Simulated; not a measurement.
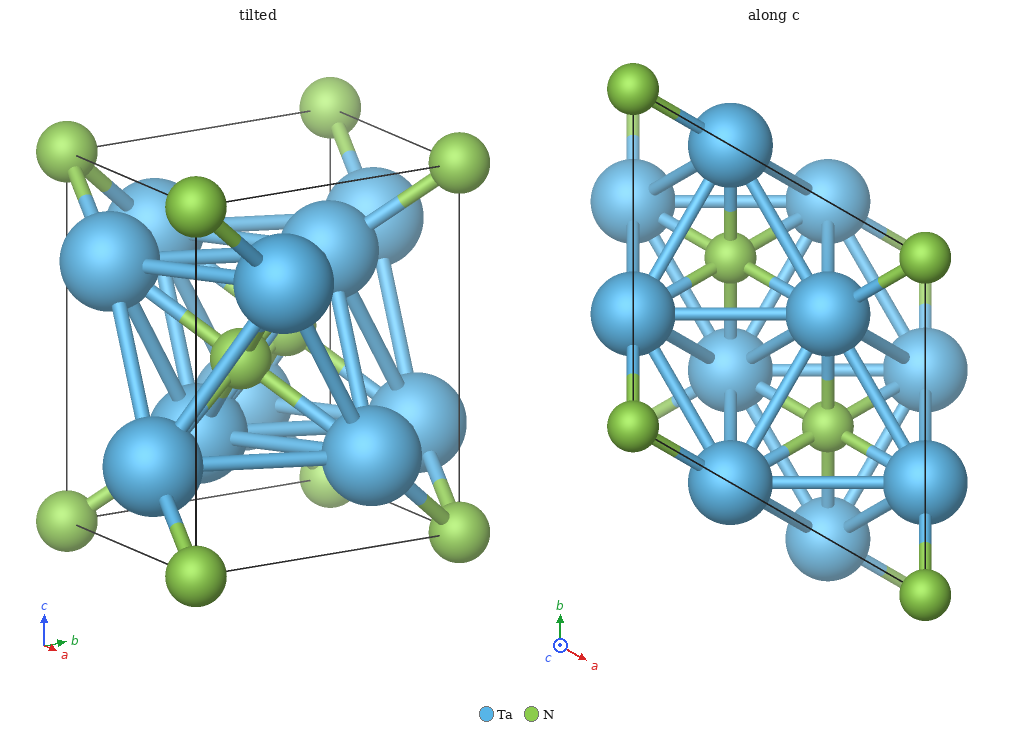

The figure gives a ball-and-stick picture of the atoms, viewed slightly off an axis and along the c axis. The frame is the conventional unit cell; atoms at its boundary are shown with their periodic copies. Cell: a = 5.26 Å, b = 5.26 Å, c = 4.91 Å, α = 90.00°, β = 90.00°, γ = 120.00°.

The cell started as a structure listed in the Materials Project. Earlier steps of the study, as a rule a relaxation of our own, may have changed the cell and positions, so they can lie some per cent off the listed ones. The program was used for an electronic-structure calculation on it.

### What is this?

The solid is Ta2N. The atoms follow space group P-31m (No. 162); the Bravais lattice is primitive hexagonal. Content of the cell: 6 Ta, 3 N (Z = 3). Ta is coordinated by twelve Ta and three N (about 3.0 Å to Ta, 2.1 Å to N). N is coordinated by six Ta in an octahedral arrangement at about 2.1 Å. The bonds build a three-dimensional framework.

All computed values are from DFT PBEsol, scalar-relativistic, plane waves, PAW. Settings: an energy cutoff of 420 eV, 12×12×8 k-mesh, Gaussian smearing of 0.1 eV, no spin polarisation.

### How large a gap does the method give, if there is one?

No gap: in this calculation bands cross the Fermi level.

### State the Bader charges by element.

Ta +0.89 e; N -1.78 e.

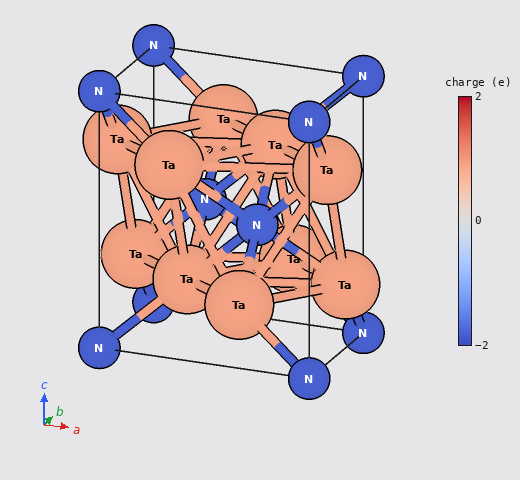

The atoms coloured by those charges. The run's cell of 9 atoms is drawn.

### Does this geometry sit at a stationary point of the energy?

Yes. All forces vanish to within 0.01 eV/Å. The pressure is 0.0 GPa, close to zero.

Run time: a run of the PBEsol single point behind this (9 atoms in its input) took 3.8 min of wall time on 2 threads of Arm Neoverse V1, with a peak memory of 1.8 GiB. The command was `dft run input.yaml --threads 2 --pin off --max-ram 5120MiB --backend cpu --events-out ev --progress --plain --runs-dir out`. The host was shared, and the program was a development build.
